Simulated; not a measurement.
# Wannier-function calculation of SbAs

System: SbAs (R-3m, 2 atoms in the cell).
Method: maximally localised Wannier functions of r2SCAN bands, plane waves, PAW, no spin polarisation.

The structure derives from an entry of the Crystallography Open Database. The geometry comes from this level: r2SCAN. It belongs to a series of runs on one base structure; here: all s p, disentangled. Figures and captions count atoms from 1; the log counts them from 0 in places.

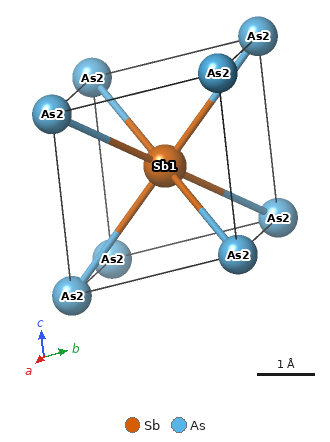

*The structure (ball-and-stick view of the reduced cell, seen slightly off an axis; atoms are numbered from 1 in the order of the input). An atom can appear more than once, as a periodic image.*

Near neighbours in the periodic cell (some may lie outside the picture): Sb has 6 As at 2.90 Å; As has 6 Sb at 2.90 Å.

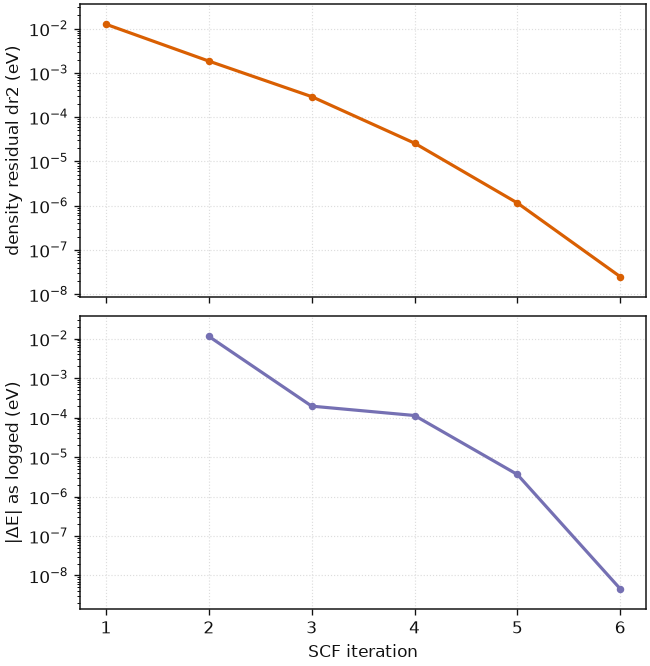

*Convergence of the self-consistent field: density residual dr2 and size of the energy change against the SCF iteration.*

The residual falls at every step.

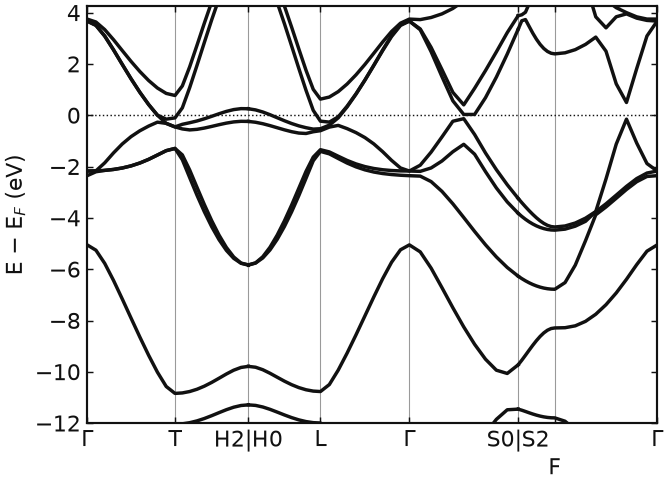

*Band structure along Γ–T–H2|H0–L–Γ–S0|S2–F–Γ, with energies from the Fermi level.*

Bands cross the Fermi level: a metal at this level of theory.

The input and output of the run follow.

## The input
```yaml
crystal:
  lattice:
    - [2.0430915049, 1.1795794303, 3.383310098]
    - [-2.0430915049, 1.1795794303, 3.383310098]
    - [0.0, -2.3591588607, 3.383310098]
  atoms:
    - { symbol: Sb, position: [0.5, 0.5, 0.5] }
    - { symbol: As, position: [0.0, 0.0, 0.0] }
kpoints:
  mp_grid: { grid: [6, 6, 6] }
  band_path:
    path:
      - [[0.0, 0.0, 0.0], [0.5, 0.5, 0.5], [0.7522970503504, 0.2477029496496, 0.5]]
      - [[0.5, -0.2477029496496, 0.2477029496496], [0.5, 1.190675948109e-16, 1.30491054288e-17], [0.0, 0.0, 0.0], [0.3738514748248, -0.3738514748248, -1.865145127498e-17]]
      - [[0.6261485251752, 1.783529520053e-16, 0.3738514748248], [0.5, 1.076739590839e-16, 0.5], [0.0, 0.0, 0.0]]
    npoints: 10
hamiltonian:
  xc: r2scan
scf:
  occupations: { method: fermi_dirac, width: 0.02 }
  n_extra_bands: 8
output:
  forces: false
  stress: false
  eigenvalues: true
  wannier:
    kmesh: [6, 6, 6]
    projections:
      - { species: As, l: s, shell: 4 }
      - { species: As, l: p, shell: 4 }
      - { species: Sb, l: s, shell: 5 }
      - { species: Sb, l: p, shell: 5 }
    minimise: true
    write_hr: true
    conv_tol: 1.0e-08
    max_iter: 3000
    disentanglement: { window: [-14.82, 27.18], frozen_window: [3.18, 12.68] }
```

## File wannier.win
```
! dft wannier90 interface
! projections by site (counted from 0) and shell: 1 4S, 1 4P, 0 5S, 0 5P
! states of the run's bands (counted from 1): 1-28
num_bands = 28
num_wann  = 8
num_iter  = 2000
conv_tol = 1e-8
conv_window = 5
dis_win_min = -14.82
dis_win_max = 27.18
dis_froz_min = 3.18
dis_froz_max = 12.68
dis_num_iter = 10000
guiding_centres = true
write_hr = true

begin unit_cell_cart
Ang
        2.043091504900243       1.1795794303165263        3.383310098005811
       -2.043091504900243       1.1795794303165263        3.383310098005811
                      0.0      -2.3591588606830527       3.3833100979883786
end unit_cell_cart

begin atoms_frac
Sb                       0.5                      0.5                      0.5
As                       0.0                      0.0                      0.0
end atoms_frac

mp_grid = 6 6 6
```

Launch command:
```bash
dft run input.yaml --threads 4 --pin off --max-ram 3686MiB --backend cpu --events-out ev --progress --plain --runs-dir out
```

## The program's output
```
scf.n_extra_bands = 8 over 15 filled bands (N_el = 30.0): the run solves 23 bands
Engine: dft, aarch64-unknown-linux-gnu
Pseudopotentials: kind: paw
Pseudopotential: Sb, paw, valence charge 15, recommended cutoff 500 eV (meta_gga), Sb.paw
Pseudopotential: As, paw, valence charge 15, recommended cutoff 500 eV (meta_gga), As.paw
Functional definition: r2SCAN
  parameter k0 = 0.174
  parameter k1 = 0.065
  parameter a1 = 4.9479
  exchange = r2scan_x(k0 = k0, k1 = k1, a1 = a1)
  correlation = r2scan_c
Crystal: 2 atoms, lattice volume = 48.922 Å³
Basis set: ecut = 500 eV, 1243 PW (Γ), exchange–correlation on 128×128×128 points (64 copies of the dense FFT grid, shifted against one another)
Bands: 23, of which v1, the nominal top of the filled ones, is band 15 counted from 1 (14 counted from 0)
Symmetry: 12 space group operations
Space group: R-3m (ITA 166), of the structure as read, at distance tolerance 3.7e-5 Å
k-points: 32 of 216
Non-local potential: Sb, projectors of the file, l = 0: 2, l = 1: 2, l = 2: 2, l = 3: 2
Non-local potential: As, projectors of the file, l = 0: 2, l = 1: 2, l = 2: 3, l = 3: 1
PAW form: soft (Blöchl's): semilocal exchange-correlation on the pseudo side does not see the compensation charge
PAW frozen core: Sb, regenerated for the run's functional (the file was generated under x = pbe(κ = 0.804, μ = 0.2195149727645171), c = pbe(β = 0.06672455060314922))
PAW frozen core: As, regenerated for the run's functional (the file was generated under x = pbe(κ = 0.804, μ = 0.2195149727645171), c = pbe(β = 0.06672455060314922))
PAW one-centre angular grid: Sb, 590 points (default); XC on 160 Gauss nodes
PAW one-centre angular grid: As, 590 points (default); XC on 160 Gauss nodes
Initial density: superposition of atomic densities (neutral atoms: chi_scale 0, normalization atom), corrected by the library's trained network
Initial wavefunctions: pseudopotential atomic-orbital guess
Functional: x = r2scan, c = r2scan; τ floored in thin density (d = 2e-4 eV/Å³)
SCF iter   1: F=—  HF=-11363.514975 eV  |F-HF|=—  |Δ(HF+E_count)|=         —  Δρ=4.67e-3  dr2=1.25e-2  dr2_τ=1.25e-3  ethr=1.77e-3  ⟨swp⟩=6.5  Hψ=3805  notcnv=0  defer=1
preconditioner: auto → none  [insulator: Δε(μ)=0.140 eV  Ē_g=13.501 eV  σ=0.020 eV  W_gap=0.56  n_scr=14 (ndim 8)  ℏωp=16.8 eV  f_vac=0.001  D(μ)=1.23/eV (n_scr^D=8)  ε∞_Penn≈2.5]
SCF iter   2: F=—  HF=-11363.526359 eV  |F-HF|=—  |Δ(HF+E_count)|=   1.14e-2  Δρ=2.25e-3  dr2=1.84e-3  dr2_τ=8.40e-5  ethr=4.17e-5  ⟨swp⟩=3.0  Hψ=1751  notcnv=0  defer=87
SCF iter   3: F=—  HF=-11363.526164 eV  |F-HF|=—  |Δ(HF+E_count)|=   1.95e-4  Δρ=1.09e-3  dr2=2.90e-4  dr2_τ=7.53e-6  ethr=6.13e-6  ⟨swp⟩=3.0  Hψ=1307  notcnv=0  defer=87
SCF iter   4: F=—  HF=-11363.526278 eV  |F-HF|=—  |Δ(HF+E_count)|=   1.13e-4  Δρ=3.52e-4  dr2=2.58e-5  dr2_τ=1.10e-6  ethr=9.67e-7  ⟨swp⟩=2.0  Hψ=734  notcnv=0  defer=87
SCF iter   5: F=—  HF=-11363.526281 eV  |F-HF|=—  |Δ(HF+E_count)|=   3.62e-6  Δρ=5.68e-5  dr2=1.15e-6  dr2_τ=3.70e-8  ethr=8.61e-8  ⟨swp⟩=2.1  Hψ=1120  notcnv=0  defer=87
SCF iter   6: F=-11363.526281 eV  HF=-11363.526281 eV  |F-HF|=1.82e-9  |Δ(HF+E_count)|=   4.60e-9  Δρ=9.44e-6  dr2=2.49e-8  dr2_τ=7.37e-10  ethr=3.33e-10  ⟨swp⟩=7.1  Hψ=2929  notcnv=0
SCF 1 converged in 6 iterations: F = -11363.526281 eV  dr2 = 2.49e-8
  greatest PAW one-centre occupation: 0.999 electrons in one spin orbital (limit 2), on the As atom at site 1 (counted from 0), in its partial waves of l = 2
NSCF: frozen V_eff on 73 k-points
NSCF: frozen V_eff on 35 k-points
the Wannier pass solved 35 of the 216 points of its mesh, and has the states at the others by symmetry: states obtained by the crystal's operations at points that were solved too leave a residual of 2.73e-13 eV (read by the count's bands and the next), within 8.33e-6 eV
NSCF: frozen V_eff on 35 k-points
the Wannier pass solved 35 of the 216 points of its mesh, and has the states at the others by symmetry: states obtained by the crystal's operations at points that were solved too leave a residual of 4.85e-13 eV (read by the count's bands and the next), within 8.33e-6 eV
NSCF: frozen V_eff on 35 k-points
the Wannier pass solved 35 of the 216 points of its mesh, and has the states at the others by symmetry: states obtained by the crystal's operations at points that were solved too leave a residual of 3.80e-13 eV (read by the count's bands and the next), within 8.33e-6 eV
SCF converged after 6 iterations
Free energy (F): -11363.526281 eV
Harris-Foulkes:  -11363.526281 eV  (|F-HF|=1.82e-9)
Internal energy: -11363.524914 eV  (E = F + TS)
E sigma→0 (E₀):  -11363.525598 eV
Entropy (-TS):   -0.001367 eV (-0.684 meV/atom)
Fermi energy:    11.048532 eV
--- Per-component energies (eV) ---
  E_band       = -401.944674
  E_kinetic    = 308.384593
  E_local      = -3150.912495  (includes V_loc(G=0)·N_el)
  E_nonlocal   = -307.608926
  E_hartree    = 1604.389888
  E_xc         = -201.435065
  E_vxc        = -187.134940  (∫ρ·V_xc dr)
  E_paw        = -6448.598096  (= ΣΔE_a)
  E_vpaw       = -284.833905  (= ΣTr[D̂ρ^β])
  E_aug_tail   = -0.000006  (compensation charges beyond the density's cutoff)
  E_vtau       = 11.381960  (kinetic-family band-sum trace: ∫τ·v_τ [+ j·A + Jᵃ·Aᵃ] dr)
  E_ewald      = -3166.793436
  E_core_change = -0.951371  (= ΣΔE_core)
  E_smearing   = -0.001367  (= −TS)
  E_closure    = -0.000000  (closes the sum)
  Σ components = -11363.526281   (vs F -11363.526281, Δ=0.00e0)
--- Band table (eV; the first three rows and the last of 32) ---
  k-point 0: bands = ["-25.6472", "-25.6472", "-25.6407", "-25.6374", "-25.6374", "-19.4050", "-19.4048", "-19.4048", "-19.4042", "-19.4042", "-3.5185", "6.0017", "8.6998", "8.8808", "8.8808", "14.7259", "14.7259", "14.8038", "16.4340", "16.6359", "16.6359", "19.0270", "19.0270"]
  k-point 1: bands = ["-25.6470", "-25.6469", "-25.6405", "-25.6373", "-25.6371", "-19.4063", "-19.4060", "-19.4039", "-19.4029", "-19.4025", "-3.1670", "4.4525", "8.8000", "8.9447", "9.7412", "13.3823", "13.4036", "13.7666", "16.6380", "17.1520", "17.3472", "21.0079", "21.0495"]
  k-point 2: bands = ["-25.6465", "-25.6464", "-25.6401", "-25.6370", "-25.6365", "-19.4094", "-19.4089", "-19.4030", "-19.3992", "-19.3985", "-2.1428", "2.0173", "9.1383", "9.2453", "10.4850", "11.5399", "11.5645", "12.3866", "18.1075", "19.0910", "19.3058", "23.9835", "24.7004"]
  k-point 31: bands = ["-25.6460", "-25.6460", "-25.6402", "-25.6367", "-25.6367", "-19.4105", "-19.4105", "-19.4029", "-19.3973", "-19.3973", "-0.9887", "0.2121", "9.7618", "9.7618", "10.6016", "10.6016", "10.9522", "11.8256", "20.5236", "21.4306", "21.7369", "21.7369", "22.4369"]
Wannier search: line search 1 of at most 3000: gauge-dependent spread (as the search counts it) 5.0017681 Å², largest recent change 1.1e0 Å² and fall left 1.1e-3 Å² against conv_tol 1.0e-8 Å², 0 stops escaped
```

## File wannier.spreads.toml
```
omega_i_ang2 = 10.999073452023879
omega_d_ang2 = 0.0005065274694644763
omega_od_ang2 = 2.615212638742855
omega_total_ang2 = 13.614792618236198
least_projectability = 0.9505242265308065
b_vectors_match_mmn = true
n_iter = 36
converged = true
rejected_fitted_steps = 0
dis_converged = true
dis_n_iter = 79
dis_n_moved = 0
dis_level_miss = 0.01588107423927629

[[wannier]]
r = [0.0000023514733857689816, -0.0000002240209555932289, -0.5351450177278523]
spread = 1.5451883209113333

[[wannier]]
r = [-0.43870275286800164, 0.25328953010608796, 0.17839452395229702]
spread = 1.5457747219694358

[[wannier]]
r = [-0.0000044442108085434826, -0.506571271002577, 0.1783961485872248]
spread = 1.5457761178376082

[[wannier]]
r = [0.4387048859880559, 0.2532819721361039, 0.17839750732882229]
spread = 1.5457765531534093

[[wannier]]
r = [-0.0000014372206444114525, -0.0000003459695880345185, 4.476505484185368]
spread = 1.8570025514455395

[[wannier]]
r = [-0.0000011921623348744804, -0.5668937734739856, 5.274471734872721]
spread = 1.8584238753342674

[[wannier]]
r = [-0.4909427045262942, 0.283448697364241, 5.274471936394493]
spread = 1.858424928245018

[[wannier]]
r = [0.4909453287659416, 0.2834454513564169, 5.274469338772665]
spread = 1.858425549339369

[[curvature_check]]
after_line_search = 13
omega_tilde_before_ang2 = 4.996816414781256
krylov_steps = 71
lowest_ritz_value_ang2 = -2.8474142292316347
residual_ang2 = 1.1187053018381255e-17
settled = true
first_negative_step = 3
curvature_along_ang2 = -3.1406864526528584
angle_rad = 1.2260113572582563
omega_tilde_after_ang2 = 2.776594071070336
outcome = "escaped"

[[curvature_check]]
after_line_search = 36
omega_tilde_before_ang2 = 2.61571916621232
krylov_steps = 49
lowest_ritz_value_ang2 = 0.011912115867800168
residual_ang2 = 5.6437818695731223e-11
settled = true
outcome = "no-negative-curvature"
```

## Key numbers

- outcome: converged
- space group (tolerance 0.01 Å): R-3m (166)
- electrons treated: 30
- free energy: −11363.5263 eV
- total spread of the Wannier functions: 13.615 Å²
- Fermi energy: 11.049 eV
- band gap: none (metallic)
- hardware: 4 threads of Arm Neoverse V2, 24 GiB of memory available, shared host
- wall time: 9.5 s (CPU time 34 s)
- peak memory: 0.58 GiB

## Notes

Warnings of the run: the eigensolver left some states unconverged.
